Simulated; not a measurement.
## Electronic structure of La3Al in real space

```
Al La
1.0
     3.61089    6.25424    5.47177
    -7.22177    0.00000    5.47177
     3.61089   -6.25424    5.47177
Al La
6 18
Direct
  0.58333 0.91667 0.25000
  0.91667 0.25000 0.58333
  0.25000 0.58333 0.91667
  0.41667 0.08333 0.75000
  0.75000 0.41667 0.08333
  0.08333 0.75000 0.41667
  0.43132 0.25000 0.06868
  0.76465 0.58333 0.40202
  0.09798 0.91667 0.73535
  0.73535 0.09798 0.91667
  0.06868 0.43132 0.25000
  0.40202 0.76465 0.58333
  0.58333 0.40202 0.76465
  0.91667 0.73535 0.09798
  0.25000 0.06868 0.43132
  0.56868 0.75000 0.93132
  0.90202 0.08333 0.26465
  0.23535 0.41667 0.59798
  0.26465 0.90202 0.08333
  0.59798 0.23535 0.41667
  0.93132 0.56868 0.75000
  0.41667 0.59798 0.23535
  0.75000 0.93132 0.56868
  0.08333 0.26465 0.90202
```

Space group P6₃/mmc; a structure from a database of computed crystals, not necessarily the ambient phase.

The calculation used an electronic-structure code, DFT PBE, scalar-relativistic, plane waves, PAW.

Core electrons are frozen (PAW), and the valence fields are smoothed inside the atomic spheres.

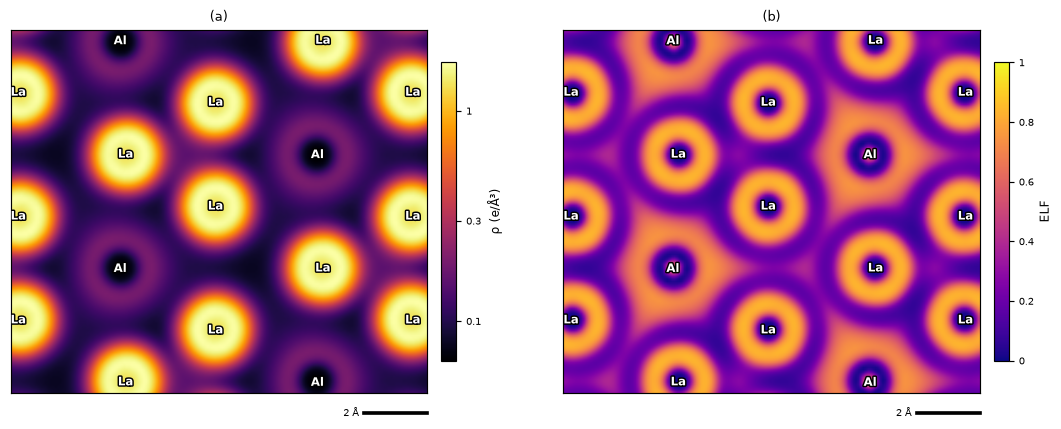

Figure 1. (a) valence electron density; (b) electron localisation function on the (111) plane of the calculation cell.

Question: Interpret the plot.

Answer:
- Atoms in the plane: Al and La.
- La–La (3.29 Å): ρ is about 0.15 e/Å³ halfway; the ELF is about 0.10 at the midpoint; no localised pair shows between them.
- La–Al (3.62 Å): ρ at the midpoint is about 0.11 e/Å³; the ELF peaks at about 0.70 in the valence shell of Al, 1.1 Å from its nucleus, and drops to about 0.15 between the two atoms.
- Between the atoms the lowest density in this plane is 0.08 e/Å³.
- The features right at La lie inside the PAW spheres, where the map follows smoothed inner orbitals and isn't to be read closely.

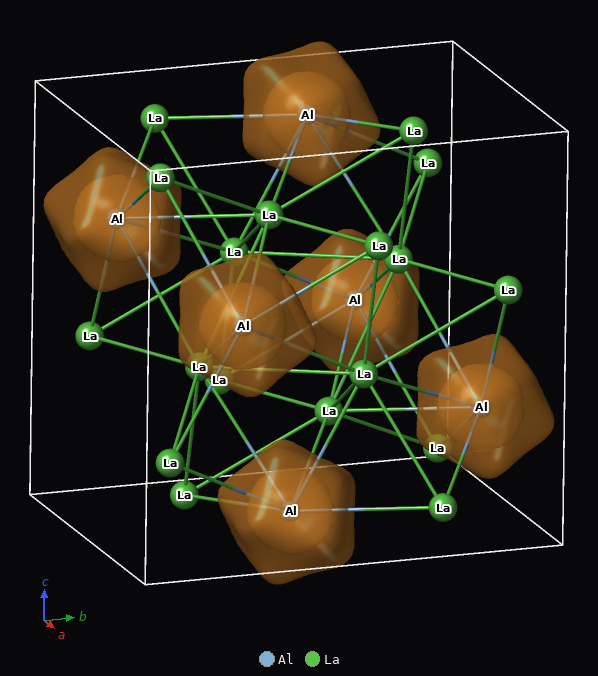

Figure 2. Isosurface of the electron localisation function at 0.65 (orange), seen slightly off an axis. Core shells and regions of very low density are left out. Sticks mark near contacts.

Question: Where are the electrons localised?

Answer: The ELF exceeds this value in six regions wrapped around Al (the valence shell of each), counted in one cell of 24 atoms. Any copies at cell faces, edges or corners count once. Profiles from the grid: La–Al (3.33 Å): the ELF peaks at about 0.70 in the valence shell of Al, 1.1 Å from its nucleus, and drops to about 0.20 between the two atoms.

Question: Metal or insulator at this level of theory?

Answer: It has no gap at the Fermi level at this level of theory.

Time and hardware: the PBE single point behind this (24 atoms in its input) took 3.6 s on 8 threads of AMD EPYC 9R45 (Zen 5), with a peak memory of 3.8 GiB. The command was `dft run input.yaml --threads 8 --pin off --max-ram 14336MiB --backend cpu --events-out ev --progress --plain --runs-dir out`. The host was shared with other jobs. The program was a development build.
